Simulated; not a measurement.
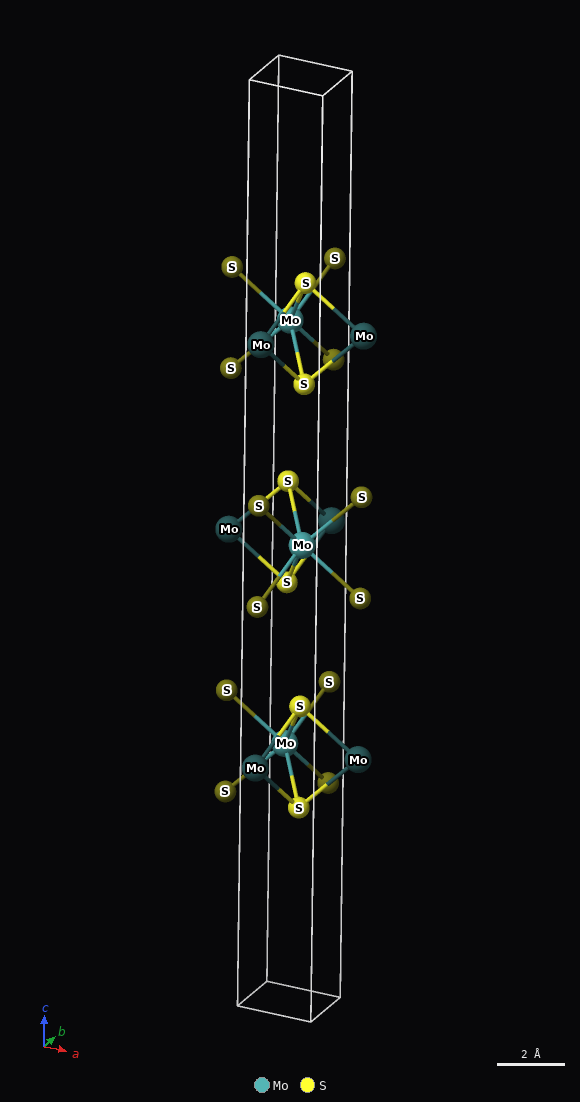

Ball-and-stick representation of a periodic structure, projected slightly off an axis. The frame is the simulation cell; atoms at its boundary are shown with their periodic copies. Bonds that leave the box are completed with the atoms at their other ends, in fainter colours.

- Chemical formula MoS2.
- The cell has 9 atoms, namely 3 Mo, 6 S.
- Mo bonds to six S in a trigonal prismatic arrangement at about 2.3 to 2.5 Å. About every S there are three Mo in a trigonal pyramidal arrangement at about 2.3 to 2.5 Å. Not all metal-metal contacts are counted.
- The bonds build MoS2 layers parallel to (001).

The structure comes from a structure listed in the Materials Project. The cell was then strained or its atoms displaced on purpose. It was run through an electronic-structure code as a DFT input.

At this level of theory the run's own cell isn't at rest (force components up to 0.8 eV/Å), so its distances can differ from those at equilibrium, the more so the softer the solid.

Timing: the r2SCAN single point behind this (9 atoms in its input) took 37 s on 2 threads of virtual AMD Turin (Zen 5), with a peak memory of 1.2 GiB. The host was shared, so the time is rough. The program was a development build.
